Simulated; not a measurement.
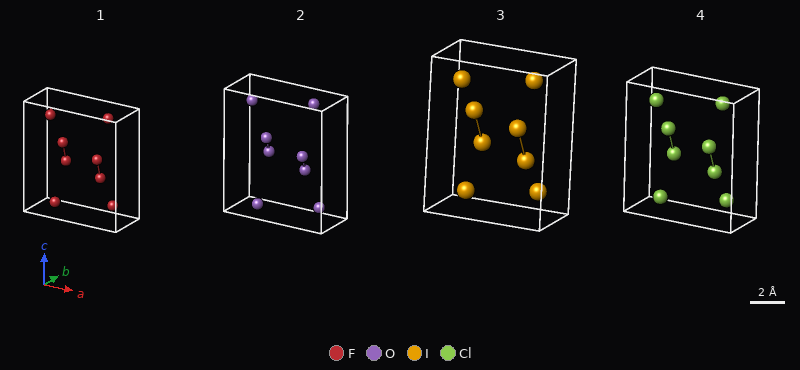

One structure type (space group C2/c for the parent) with different elements on its sites, each relaxed in cell and atoms to zero pressure (within 0.1 GPa). A ball-and-stick model of the conventional cell (2 times the calculation's cell), seen slightly off an axis. Lengths and directions refer to the drawn axes.

These are results of DFT PBEsol, scalar-relativistic, plane waves, PAW, not measurements. Set-up: plane-wave cutoff 420 eV; k-point mesh 8 × 8 × 4; occupations gaussian; smearing width 0.02 eV. Spin polarisation is switched on in some of the runs only.

Question: Give the formulas, and rank the crystals by volume per atom, smallest first.

Answer: 1 = F (18.2 Å³), 2 = O (23.5 Å³), 4 = Cl (27.1 Å³), 3 = I (39.8 Å³).

Question: Which have a band gap?

Answer: F: 3.17 eV; O: 1.81 eV; I: 0.78 eV; Cl: 2.03 eV.

Limits of the set-up: layers or molecules are held without a dispersion correction, so any spacing between them is unreliable.

Timing: 4 of the runs behind this (PBEsol cell relaxation; inputs of 4 atoms) took 8.9 to 58 s of wall time each, on one thread of Arm Neoverse V2. The hosts were shared, so the times are rough. The program was a development build.
